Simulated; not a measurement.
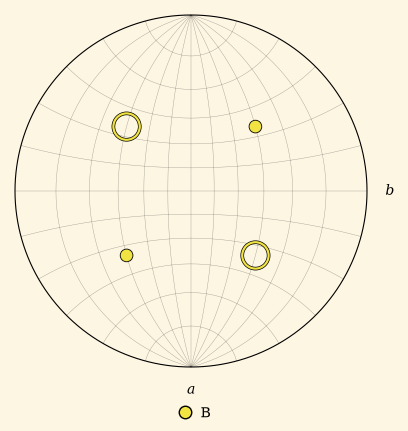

Directions from one nitrogen atom at (1/4, 1/4, 1/4) to its bonded neighbours, in stereographic projection down c (filled: above the plane of the page or in it, open: below). Crystal: BN, the geometry relaxed with DFT PBE, scalar-relativistic, plane waves, PAW. Symmetry computed with spglib at a tolerance of 0.002 Å; standard conventional cell.

Neighbours are counted up to 1.80 Å for B.

```
B N
1.0
     3.62470    0.00000    0.00000
     0.00000    3.62470    0.00000
     0.00000    0.00000    3.62470
B N
4 4
Direct
  0.00000 0.00000 0.00000
  0.00000 0.50000 0.50000
  0.50000 0.00000 0.50000
  0.50000 0.50000 0.00000
  0.25000 0.25000 0.25000
  0.25000 0.75000 0.75000
  0.75000 0.25000 0.75000
  0.75000 0.75000 0.25000
```

How many neighbours are there, and at what angles?

4: 4 B at 1.57 Å. Angles between bonds: 109° (6×).

What is the site's symmetry in the crystal?

Point group -43m (Td), order 24: three −4 axes, four threefold axes, six mirror planes. In F-43m, No. 216 this is Wyckoff position 4c.

A run of the PBE cell relaxation behind this (2 atoms in its input) took 5 s on one thread of Arm Neoverse V1. The command was `dft run input.yaml --threads 1 --pin off --max-ram 2560MiB --backend cpu --events-out ev --progress --plain --runs-dir out`. The host was shared, so the time is rough. The program was a development build.
